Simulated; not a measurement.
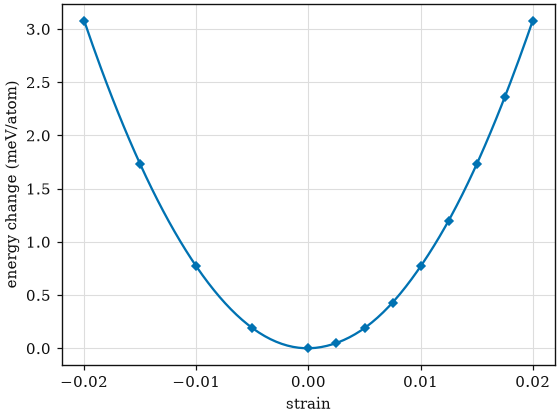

The picture above shows the energy change against strain.

Calculation: homogeneous strain of a crystal along one Voigt pattern with engineering shear, fractional coordinates fixed, by plane-wave density functional theory with PAW datasets, free energies less that of the undisturbed cell, pressure positive in compression; scalar-relativistic. Level: r2SCAN, no spin polarisation.

> For which of these solids was it computed?
A. TiO₂, P4_2/mnm (No. 136), 10.4 Å³/atom, strain pattern [0, 0, 0, 0, 0, 1]
B. GaN, P6_3mc (No. 186), 11.3 Å³/atom, strain pattern [1, 0, 0, 0, 0, 0]
C. ZnS, F-43m (No. 216), 19.6 Å³/atom, strain pattern [0, 0, 1, 0, 0, 0]

A, TiO₂: energy change from 0.00 meV/atom to 3.08 meV/atom. The others give: GaN, energy change from 0.00 meV/atom to 64.45 meV/atom; ZnS, energy change from 0 meV/atom to 165 meV/atom.

For GaN, limits of the calculation: reference crystal is not relaxed.

Time and hardware: 27 of the runs behind this (r2SCAN single point; inputs of 2 to 6 atoms) took 3.8 to 75 s of wall time each (median 38 s), on 1 to 2 threads of various Intel Xeon processors. The hosts were shared with other jobs. The program was a development build.
